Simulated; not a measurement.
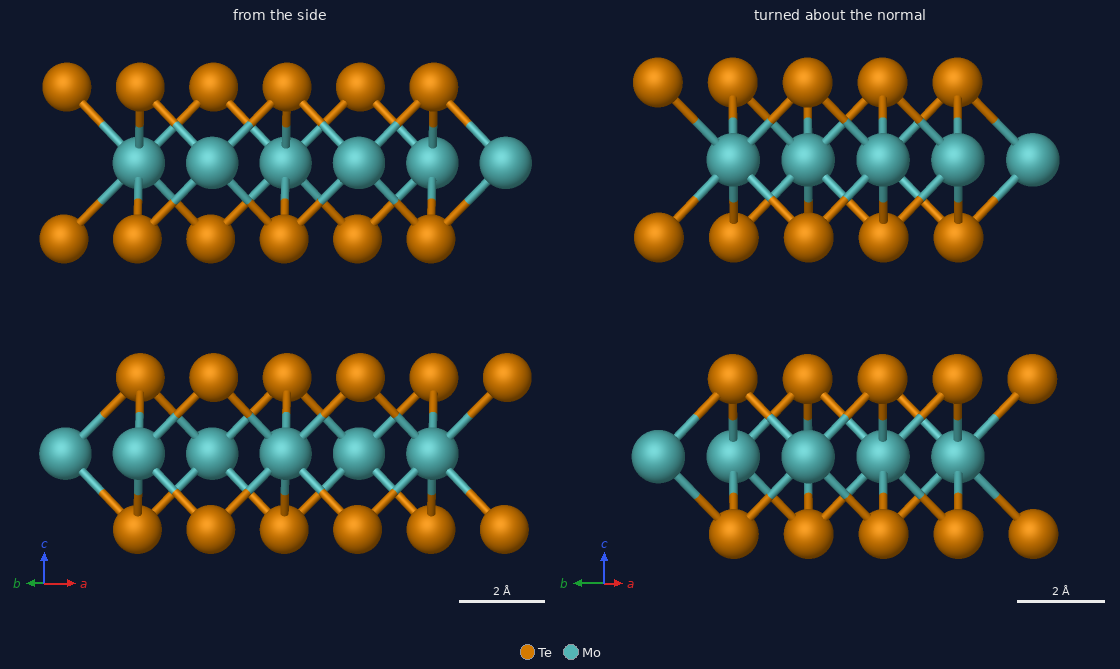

A ball-and-stick picture of a periodic slab, seen from the side and turned about the normal. The surface normal points up in side views; the vacuum is left out. 3×2 cells are drawn in the plane, with atoms at the edges repeated.

The cell holds 4 Te, 2 Mo.

Q: What do the upper and lower surfaces expose?

A: The top face ends in Te, the bottom face in Te. The two faces are alike.

Q: Estimate the thickness.

A: About 10 Å from the lowest to the highest atom.

Q: Count the planes and say what each contains, starting at the top.

A: Six planes: Te / Mo / Te / Te / Mo / Te.

Starting structure: a structure listed in the Materials Project. The cell was then strained or its atoms displaced on purpose. The program was used for an electronic-structure calculation on it.

Run time: the LDA single point behind this (6 atoms in its input) took 50 s of wall time on 2 threads of AMD EPYC 7R43 (Zen 3), with a peak memory of 1.5 GiB. The host was shared, and the program was a development build.
